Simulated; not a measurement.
GdTiGe

```yaml
crystal:
  lattice:
    - [4.06948, 0.00000, 0.00000]
    - [0.00000, 4.06948, 0.00000]
    - [0.00000, 0.00000, 15.65455]
  atoms:
    - { symbol: Gd, position: [0.00000, 0.00000, 0.32515] }
    - { symbol: Gd, position: [0.50000, 0.50000, 0.82515] }
    - { symbol: Gd, position: [0.50000, 0.50000, 0.17485] }
    - { symbol: Gd, position: [0.00000, 0.00000, 0.67485] }
    - { symbol: Ti, position: [0.00000, 0.50000, 0.00000] }
    - { symbol: Ti, position: [0.50000, 0.00000, 0.50000] }
    - { symbol: Ti, position: [0.50000, 0.00000, 0.00000] }
    - { symbol: Ti, position: [0.00000, 0.50000, 0.50000] }
    - { symbol: Ge, position: [0.00000, 0.00000, 0.11972] }
    - { symbol: Ge, position: [0.50000, 0.50000, 0.61972] }
    - { symbol: Ge, position: [0.50000, 0.50000, 0.38028] }
    - { symbol: Ge, position: [0.00000, 0.00000, 0.88028] }
```

Space group I4/mmm; spin-polarised.

These are results of an electronic-structure code, DFT PBE, scalar-relativistic, plane waves, PAW, not measurements.

What can the converged valence pseudo-density, electron localisation function and spin density tell about the bonding?

Ti–Ge (2.77 Å): ρ at the midpoint is about 0.26 e/Å³; the ELF is about 0.45 at the midpoint.
Gd–Ge (3.22 Å): ρ is about 0.16 e/Å³ halfway; the ELF peaks at about 0.65 in the valence shell of Ge, 1.3 Å from its nucleus, and drops to about 0.10 between the two atoms.
The ELF has a maximum of about 0.75 in the space between the atoms, 2.0 Å from four Ti atoms, on no atom or two-centre bond.
The largest spin moments sit on Gd: +7.2 μB (×4) in one cell of 12 atoms, with smaller moments on other sites: Ti (up to +0.77 μB) and Ge (up to −0.05 μB): parallel moments (a ferromagnetic arrangement) in this solution. The cell of the calculation (6 atoms) carries 17.5 μB of net spin moment.

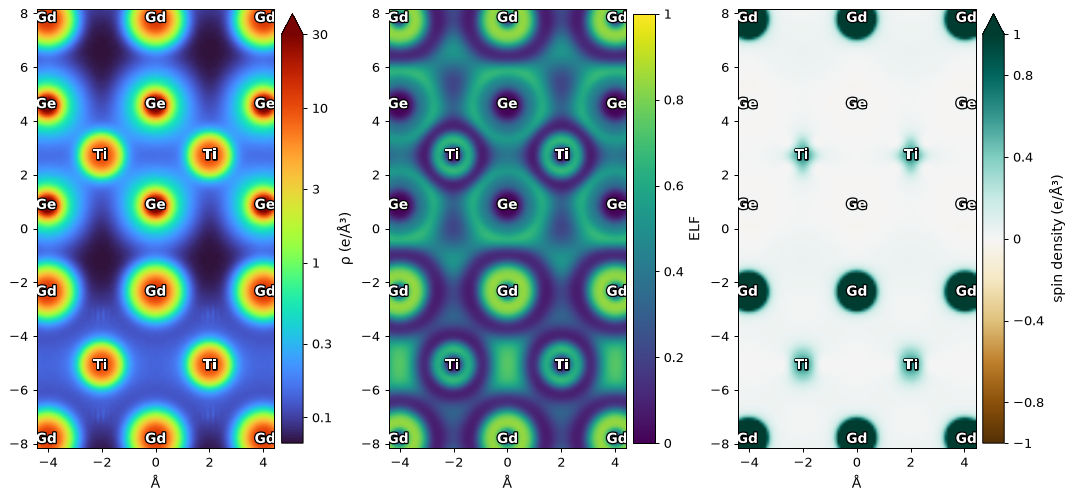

Computed valence pseudo-density, electron localisation function and spin density on the (010) plane of the conventional cell, in this order. 

In a PAW calculation such maps are meaningful between the atoms, not at the nuclei.

Run time: the PBE cell relaxation behind this (6 atoms in its input) needed 2 min of wall time on 8 threads of Arm Neoverse V1, with a peak memory of 1.6 GiB. The command was `dft run input.yaml --threads 8 --pin off --max-ram 14336MiB --backend cpu --events-out ev --progress --plain --runs-dir out`. The host was shared with other jobs. The program was a development build.
